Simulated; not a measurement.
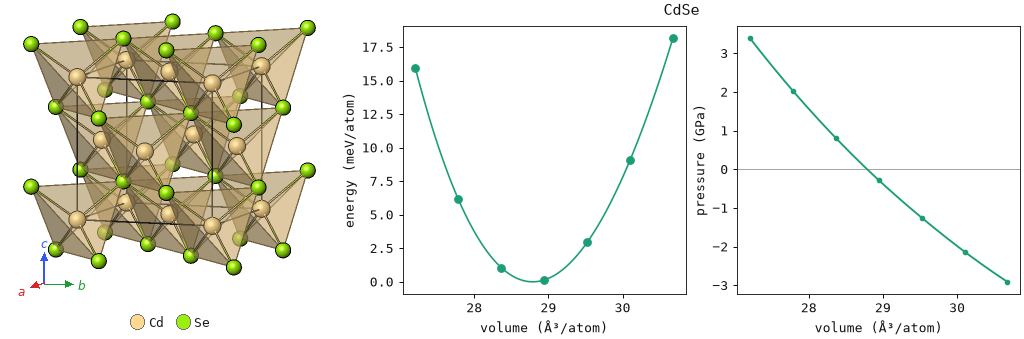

Figure. Energy and pressure against volume for CdSe, space group F-43m (No. 216). The conventional cell is drawn beside the plot.

A third-order Birch–Murnaghan fit gives V0 = 28.79 Å³/atom, B0 = 52.8 GPa and B′ = 4.6. The energy is 15.91 meV/atom at volume 27.21 Å³/atom and 18.15 meV/atom at 30.68 Å³/atom; the lowest computed point is at volume 28.94 Å³/atom (0.12 meV/atom). The pressure falls from 3.39 GPa at volume 27.21 Å³/atom to −2.91 GPa at 30.68 Å³/atom, and changes sign near 28.79 Å³/atom.

Computed with an electronic-structure code: plane-wave DFT, no spin polarisation; energies at scaled volumes of the given cell, shape and fractions fixed, counted from the fit's minimum, third-order Birch-Murnaghan fit. Level: r2SCANh.

k mesh 4×4×4; occupations Fermi–Dirac; smearing width 0.05 eV; potentials built-in PAW; wave cutoff 500 eV; density cutoff 2000 eV.

Cell as given: a = 4.342 Å, b = 4.342 Å, c = 4.342 Å, α = 60.00°, β = 60.00°, γ = 60.00°; 2 atoms.

Caveats: coarse k mesh.

Time and hardware: the r2SCANh equation of state behind this (2 atoms in its input) needed 1.7 min (wall time) on 2 threads of Arm Neoverse V2. The host was shared with other jobs. The program was a development build.
